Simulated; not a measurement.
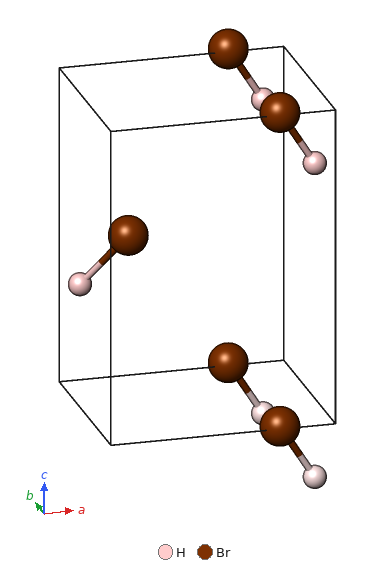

The image is a ball-and-stick drawing of a crystal, viewed slightly off an axis. The lines enclose the simulation cell; boundary atoms appear with their images. Periodic images bonded to atoms of the box are shown as well, in fainter colours.

The run was set up as follows:
```yaml
crystal:
  lattice:
    - [3.06, -2.72, 0.0]
    - [3.06, 2.72, 0.0]
    - [0.0, 0.0, 5.614]
  atoms:
    - { symbol: H, position: [0.925, 0.075, 0.821] }
    - { symbol: H, position: [0.075, 0.925, 0.321] }
    - { symbol: Br, position: [0.762254902, 0.0416666667, 0.0] }
    - { symbol: Br, position: [0.25, 0.75, 0.5] }
basis:
  ecutwfc: 420
kpoints:
  mp_grid: { grid: [6, 6, 4] }
hamiltonian:
  xc: pbesol
scf:
  occupations: { method: gaussian, width: 0.05 }
output:
  forces: true
  stress: true
  eigenvalues: true
  write_density: true
  write_potential: true
  elf: true
  volumetric_format: npy
```
Run as:
```sh
dft run input.yaml --threads 1 --pin off --max-ram 2560MiB --backend cpu --events-out ev --progress --plain --runs-dir out
```

Theory: DFT PBEsol, scalar-relativistic, plane waves, PAW. Numerical settings: a cutoff energy of 420 eV, 6×6×4 k-mesh, Gaussian smearing of 0.05 eV, no spin polarisation.

Is it conducting or gapped at this level?

An insulator at this level, with a gap of 5.00 eV on the k-mesh (the true edges may lie between mesh points, so the gap can be somewhat smaller).

Under what pressure is the structure?

The computed pressure is 8.9 GPa (compressed: it would expand). The stress isn't hydrostatic: its largest component is 16.9 GPa in size.

Origin of the cell: a structure as deposited in the Crystallography Open Database. The cell was then strained or its atoms displaced on purpose. It was run through an electronic-structure code as a DFT input.

At this level of theory the run's own cell isn't at rest (compressed, at 9 GPa and forces up to 9.1 eV/Å), so its distances can differ from those at equilibrium, the more so the softer the solid.

Timing: the PBEsol single point behind this (4 atoms in its input) took 12 s of wall time on one thread of Arm Neoverse V1, with a peak memory of 0.38 GiB. The host was shared, and the program was a development build.
